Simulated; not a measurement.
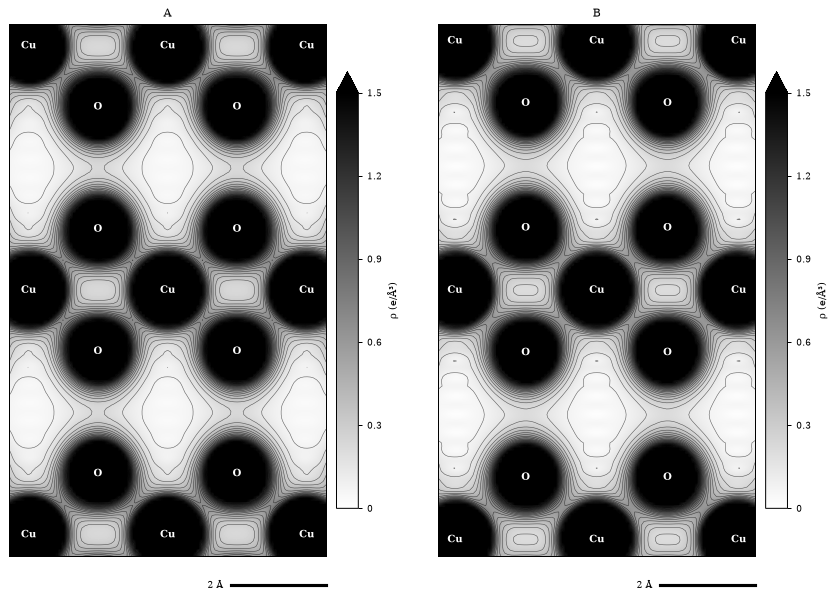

CuO. The valence pseudo-density of two cells that differ in size, on the (010) plane of each (indices in the axes of the calculation cell), at one length scale and on one colour scale; one has 10.8 and the other 11.5 Å³ an atom.

Space group Cccm; a cell that goes back to a database of computed crystals (as listed there, or changed since), not necessarily the ambient phase.

Method: Kohn-Sham DFT of a periodic cell, LDA, built-in PAW.

Which panel shows the smaller cell, and what does the compression change?

Panel A is the smaller cell, by 6 % in volume. From the larger cell to the smaller, the shortest Cu–O contact goes from 1.98 to 1.94 Å, and the density at its midpoint from 0.62 to 0.67 e/Å³; the pressure goes from −17 to −9 GPa.

Run times: of two timed runs behind this (LDA single point; inputs of 4 atoms), the shorter took 3.1 s of wall time and the longer 3.6 s, on 2 threads of Arm Neoverse V2. The hosts were shared with other jobs. The program was a development build.
